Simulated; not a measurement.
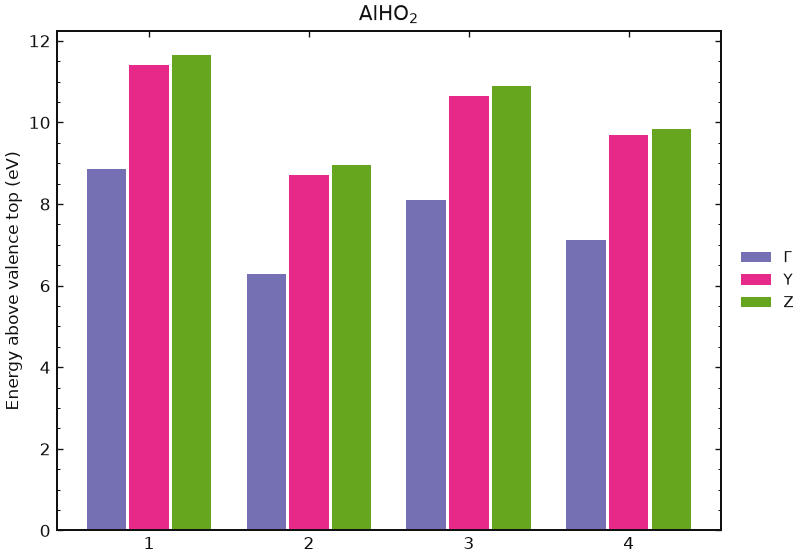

Lowest conduction level at each named k point, counted from the valence-band top at Γ, by several methods on one cell of AlHO₂, space group Pnnm, 8 atoms in the cell, relaxed with r2SCAN; a = 4.15 Å, b = 4.68 Å, c = 2.83 Å, α = 90.00°, β = 90.00°, γ = 90.00°. All runs are without spin-orbit coupling and carry no moments. In reduced coordinates of the cell that was run, Y is (0.5, 0, 0) and Z is (0, 0.5, 0). The cell is at 7 GPa in PBE.

> Which column is which method? They are HSE06, r2SCAN, PBE0 and PBE.

1 is PBE0; 2 is PBE; 3 is HSE06; 4 is r2SCAN.

| method | program | Γ (eV) | Y (eV) | Z (eV) |
| --- | --- | --- | --- | --- |
| PBE | unnamed code | 6.29 | 8.72 | 8.95 |
| r2SCAN | unnamed code | 7.13 | 9.68 | 9.85 |
| HSE06 | unnamed code | 8.10 | 10.64 | 10.89 |
| PBE0 | unnamed code | 8.85 | 11.41 | 11.66 |

> Does HSE06 shift these levels rigidly from PBE?

The shifts are +1.81 eV at Γ, +1.92 eV at Y and +1.94 eV at Z, and at points that aren't plotted +1.95 eV (X), +1.85 eV (U), +2.06 eV (S), +1.87 eV (T) and +1.96 eV (R): over the named points that both runs hold, a spread of 0.25 eV on a mean of 1.92 eV, so one shift describes them only roughly.

Settings. PBE: built-in PAW set, 6×6×10 k mesh, 420 eV cutoff, Fermi-Dirac smearing of 0.02 eV. r2SCAN: built-in PAW set, 6×6×10 k mesh, 500 eV cutoff, fixed occupations. HSE06: built-in PAW set, 4×4×6 k mesh, 420 eV cutoff, fixed occupations. PBE0: built-in PAW set, 4×4×6 k mesh, 420 eV cutoff, fixed occupations.

The cell comes from a database of computed structures, and whether it is the stable form of this composition wasn't checked. r2SCAN, HSE06 and PBE0: the PAW data sets were made with another functional. LDA, GGA and most meta-GGA functionals understate gaps. In reduced coordinates of the cell that was run, X is (0, 0, 0.5), U is (0, 0.5, 0.5), S is (0.5, 0, 0.5), T is (0.5, 0.5, 0) and R is (0.5, 0.5, 0.5).

Wall times with 8 atoms in the input: PBE band structure, 5.9 s; r2SCAN single point, 9.8 s; PBE0 single point, 83 s; HSE06 single point, 86 s. They ran on 4 threads of AMD EPYC (Zen 3). Launch command: `dft run input.yaml --threads 4 --pin off --max-ram 5529MiB --backend cpu --events-out ev --progress --plain --runs-dir out`. The times give a sense of scale, and aren't a controlled comparison. The hosts were shared, and the program was a development build.
